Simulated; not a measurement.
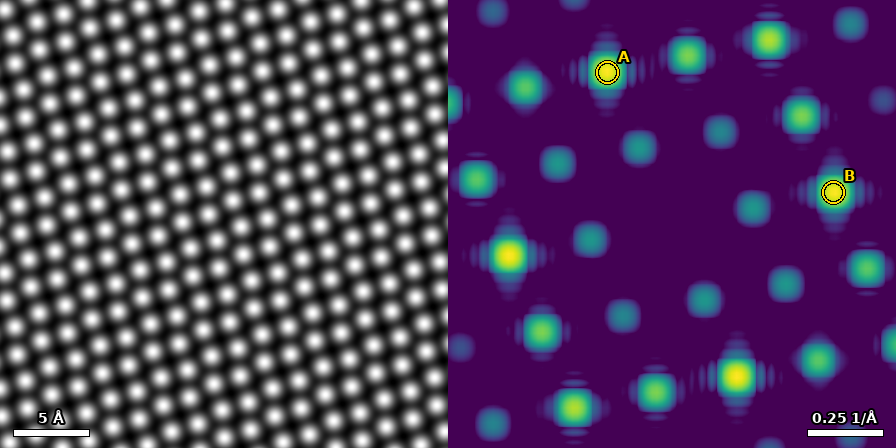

Dark-field STEM-like image of a crystal. Simulation: incoherent imaging, intensity Z^1.8 per atom, probe width 0.98 Å, thin sample. The probe carries 15 % of its weight in a tail 2.5 times as wide. The display is stretched by a gamma of 0.8; percentages refer to the linear signal.

The right panel is the modulus of the image's Fourier transform on a logarithmic scale.

Q: Which lattice spacings do the marked spots stand for, and what angle do A and B enclose?

A: 1.8 Å, B: 1.8 Å; A and B enclose about 102°.

The crystal is Ge (Fmmm, No. 69) along [101]; the spots are (-2 2 2) and (2 2 -2). Atomic positions: coordinates from a relaxation with DFT r2SCAN, scalar-relativistic, plane waves, PAW.

The r2SCAN cell relaxation behind this (4 atoms in its input) took 3.8 min of wall time on 4 threads (processor not recorded). The program was a development build.
